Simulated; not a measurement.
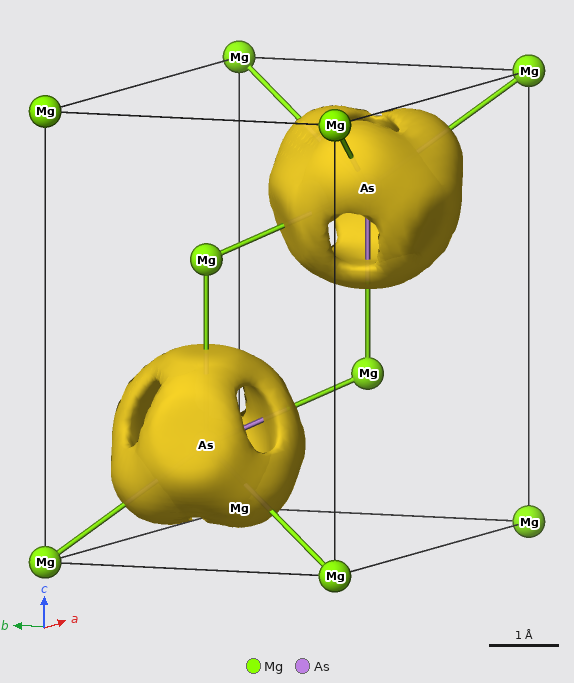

Mg3As2. Isosurface of the electron localisation function at 0.7 (yellow), seen at an oblique angle. Core shells and regions of very low density are left out. Sticks mark near contacts.

Space group P-3m1.

The calculation used DFT PBE, scalar-relativistic, plane waves, PAW.

Core electrons are frozen (PAW), and the valence fields are smoothed inside the atomic spheres.

```
Mg As
1.0
     4.29568    0.00000    0.00000
    -2.14784    3.72016    0.00000
     0.00000    0.00000    6.76529
Mg As
3 2
Direct
  0.00000 0.00000 0.00000
  0.66667 0.33333 0.35861
  0.33333 0.66667 0.64139
  0.66667 0.33333 0.76927
  0.33333 0.66667 0.23073
```

Identify the bonds, lone pairs and shells in this picture.

The ELF exceeds this value in two regions wrapped around As (the valence shell of each), counted in one cell of 5 atoms. Any copies at cell faces, edges or corners count once. Along the contacts the grid gives the following. Mg–As (2.63 Å): the ELF peaks at about 0.75 in the valence shell of As, 1.2 Å from its nucleus, and is about 0.75 at the midpoint. Mg–As (2.78 Å): the ELF peaks at about 0.75 in the valence shell of As, 1.3 Å from its nucleus, and is about 0.75 at the midpoint.

Does the calculation make it a metal, or give it a gap?

It is gapped, with a Kohn–Sham gap of 0.86 eV on the k-point mesh, an upper bound to the gap of this method.

Run time: a run of the PBE cell relaxation behind this (5 atoms in its input) took 48 s (wall time) on one thread of Arm Neoverse V1. Launch command: `dft run input.yaml --threads 1 --pin off --max-ram 2560MiB --backend cpu --events-out ev --progress --plain --runs-dir out`. The host was shared with other jobs. The program was a development build.
